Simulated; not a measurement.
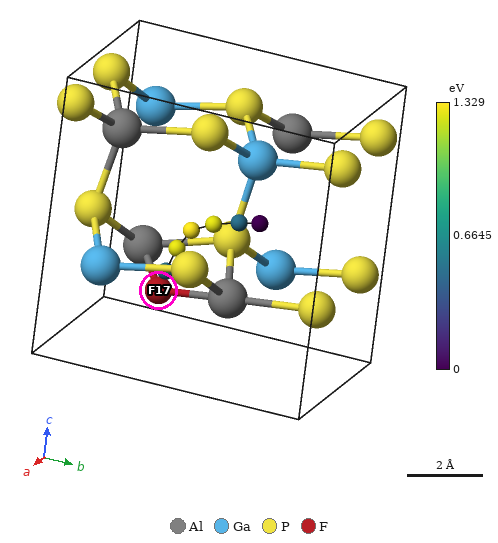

A nudged-elastic-band calculation for a defect cell of composition Al4Ga4P8F (cell charge −1) (17 atoms in the cell). Images are numbered from 0 (start) to 6 (end). The start is drawn whole; smaller spheres mark the moving atoms (F) in the later images, joined by lines and coloured by the energy of the image relative to the start. The picture is a ball-and-stick view of the simulation cell (origin moved), seen slightly off an axis. The moving atom is ringed, with any periodic copies. Bonds to atoms that aren't drawn are left out.

The calculation used DFT PBE, scalar-relativistic, plane waves, PAW.

Input
```yaml
crystal:
  lattice:
    - [3.8960751457, 3.8960751457, 5.5019999399]
    - [3.8960751457, -3.8960751457, -5.5019999399]
    - [-3.8960751457, 3.8960751457, -5.5019999399]
  atoms:
    - { symbol: Al, position: [0.4978464229, 0.4990305268, 0.5000002592] }
    - { symbol: Al, position: [0.4669803189, -0.0452526901, -0.0134210426] }
    - { symbol: Al, position: [0.0021421736, 0.0033271361, 0.4999997408] }
    - { symbol: Al, position: [0.0330464029, 0.5208042466, -0.0134318777] }
    - { symbol: Ga, position: [-0.0159375556, 0.489959181, 0.4728496037] }
    - { symbol: Ga, position: [0.000697095, 0.0072080811, 0.0067354893] }
    - { symbol: Ga, position: [0.4992821805, 0.0072089897, 0.5053220851] }
    - { symbol: Ga, position: [0.5159221914, 0.489963121, 0.0047145916] }
    - { symbol: P, position: [0.7499899745, 0.8778005178, 0.6266200503] }
    - { symbol: P, position: [0.750004767, 0.3497803607, 0.0985822775] }
    - { symbol: P, position: [0.2499953373, 0.3750916881, 0.6239148249] }
    - { symbol: P, position: [0.2500046627, 0.8908839219, 0.1396903564] }
    - { symbol: P, position: [0.2607510383, 0.3755785692, 0.1304216746] }
    - { symbol: P, position: [0.2392340515, 0.8708421954, 0.6136400228] }
    - { symbol: P, position: [0.75601605, 0.8708449748, 0.13042205] }
    - { symbol: P, position: [0.7439712047, 0.3755779843, 0.6136371989] }
    - { symbol: F, position: [0.2499954015, 0.6490174142, 0.8978354204] }
total_charge: -1
basis:
  ecutwfc: 420
  xc_grid: 2
kpoints:
  mp_grid: { grid: [3, 3, 3], shift: [0.0, 0.0, 0.0] }
hamiltonian:
  xc: pbe
scf:
  occupations: { method: gaussian, width: 0.02 }
output:
  forces: true
neb:
  images: 5
  f_tol: 0.05
  max_iterations: 70
  order_check: false
  final_atoms:
    - { symbol: Al, position: [0.5021535771, 0.4999997408, 0.5009694732] }
    - { symbol: Al, position: [0.5330196811, 0.0134210426, 0.0452526901] }
    - { symbol: Al, position: [-0.0330464029, 0.0134318777, 0.4791957534] }
    - { symbol: Al, position: [-0.0021421736, 0.5000002592, -0.0033271361] }
    - { symbol: Ga, position: [0.0159375556, 0.5271503963, 0.510040819] }
    - { symbol: Ga, position: [-0.000697095, -0.0067354893, -0.0072080811] }
    - { symbol: Ga, position: [0.4840778086, -0.0047145916, 0.510036879] }
    - { symbol: Ga, position: [0.5007178195, 0.4946779149, -0.0072089897] }
    - { symbol: P, position: [0.7392489617, 0.8695783254, 0.6244214308] }
    - { symbol: P, position: [0.7607659485, 0.3863599772, 0.1291578046] }
    - { symbol: P, position: [0.2560287953, 0.3863628011, 0.6244220157] }
    - { symbol: P, position: [0.24398395, 0.86957795, 0.1291550252] }
    - { symbol: P, position: [0.2500100255, 0.3733799497, 0.1221994822] }
    - { symbol: P, position: [0.249995233, 0.9014177225, 0.6502196393] }
    - { symbol: P, position: [0.7499953373, 0.8603096436, 0.1091160781] }
    - { symbol: P, position: [0.7500046627, 0.3760851751, 0.6249083119] }
    - { symbol: F, position: [0.7500045985, 1.1021645796, 1.3509825858] }
```

Launched with:
```bash
dft run input.yaml --threads 4 --pin off --max-ram 10240MiB --backend cpu --events-out ev --progress --plain --runs-dir out
```

**Describe the path and its energy.**

The F atom travels furthest, 3.55 Å from end to end, roughly along [1 1 1], on a path that bends up to 0.86 Å away from the straight line. At the highest image its nearest neighbour (Al) is 1.87 Å away, against 1.95 Å at the start, and the surrounding atoms stand up to 0.28 Å off the mean of their end positions. The barrier is about 1.33 eV in both directions, with image 3 at the top; the ends have the same energy. The band is converged.

Limits of the set-up: the periodic images lie only 7.8 Å apart, so the values are limited by the cell's size; the cell is charged, on a uniform background, and energies carry no finite-size correction.

The PBE path search behind this (17 atoms in its input) took 21 min on 4 threads of Arm Neoverse V1, with a peak memory of 2.2 GiB. The host was shared, so the time is rough. The program was a development build.
